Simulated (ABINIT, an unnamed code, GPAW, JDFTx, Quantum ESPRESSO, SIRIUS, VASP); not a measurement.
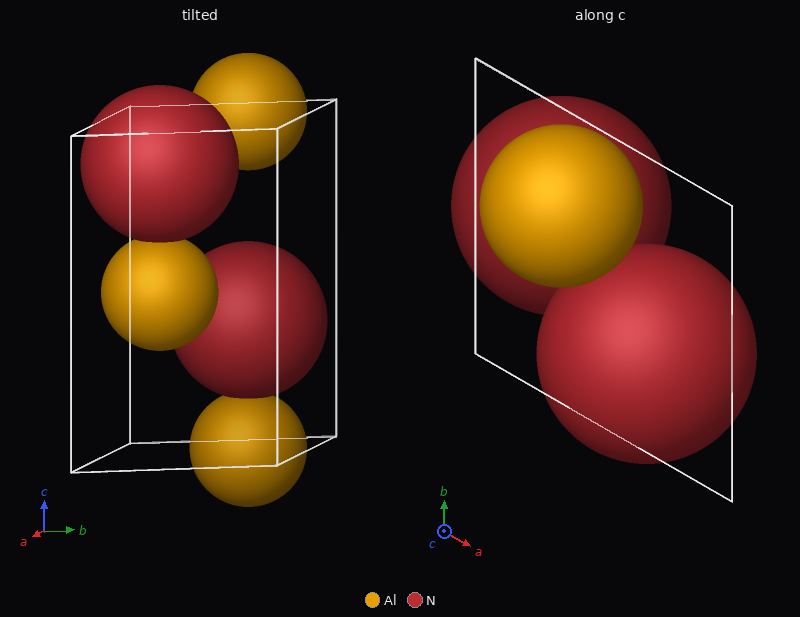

AlN, wurtzite, space group P6₃mc (No. 186), a = 3.113 Å, b = 3.113 Å, c = 4.981 Å, α = 90.00°, β = 90.00°, γ = 120.00° (10.45 Å³/atom). We look at a space-filling model of the crystal slightly off an axis and along the c axis. Thin lines show the conventional unit cell, with boundary atoms drawn in all their periodic places. The cell is a structure as deposited in the Crystallography Open Database.

The cell was scaled uniformly, at fixed shape and fractional positions, in seven programs or potential sets. Alike in all runs: functional PBE; k mesh 10 × 10 × 6 on the run's cell of 4 atoms; occupations fermi-dirac, width 0.05 eV; no spin polarisation; no spin-orbit coupling.

Energies from SIRIUS (PseudoDojo 0.4.1 standard):

| volume (Å³/atom) | E − E(lowest point) (meV/atom) |
| --- | --- |
| 9.824 | 41.76 |
| 10.033 | 22.07 |
| 10.242 | 8.95 |
| 10.451 | 1.77 |
| 10.660 | 0.00 |
| 10.869 | 3.13 |
| 11.078 | 10.70 |

> Fit a third-order Birch-Murnaghan equation of state to these points.

V0 = 10.63 Å³/atom, B0 = 194 GPa and B0′ = 3.9. V0 lies 1.7 % above the volume of the cell as given.

The same fit in all programs:

| program | V0 (Å³/atom) | B0 (GPa) | B0′ |
| --- | --- | --- | --- |
| SIRIUS (PseudoDojo 0.4.1 standard) | 10.63 | 194 | 3.9 |
| unnamed code (unnamed-code PAW soft_1) | 10.64 | 194 | 3.9 |
| GPAW (PAW data 1.2.1) | 10.72 | 194 | 4.1 |
| Quantum ESPRESSO (SSSP 1.3 efficiency) | 10.66 | 195 | 3.9 |
| VASP (PBE potentials, release 64 Al, N) | 10.64 | 194 | 3.9 |
| ABINIT (JTH PAW PBE v2.0) | ? | ? | ? |
| JDFTx (PseudoDojo 0.5 standard) | 10.63 | 194 | 3.9 |

> Estimate the row of ABINIT (JTH PAW PBE v2.0).

V0 = 10.67 Å³/atom, B0 = 195 GPa and B0′ = 3.8. The other rows span 10.63 to 10.72 Å³/atom and 194 to 195 GPa.

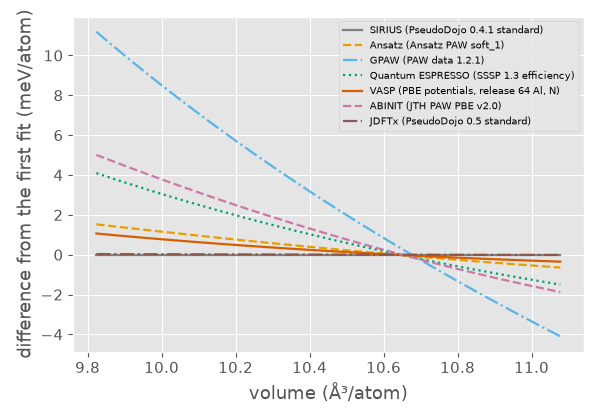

Each fitted curve, counted from its own minimum, less that of SIRIUS (PseudoDojo 0.4.1 standard). With one functional throughout, the spread comes from potentials, basis sets and numerical settings; B0′ is uncertain by a few tenths over so narrow a range.

Caveat: the cell was scaled at fixed shape and fractional positions, which overstates the stiffness of a crystal with free parameters, most of all of layers and chains.

Wall-clock times with 4 atoms in the input: PBE equation of state in the unnamed code, 13 s on one thread. The hosts were shared, and the unnamed code was a development build. The version of Quantum ESPRESSO was 7.5.
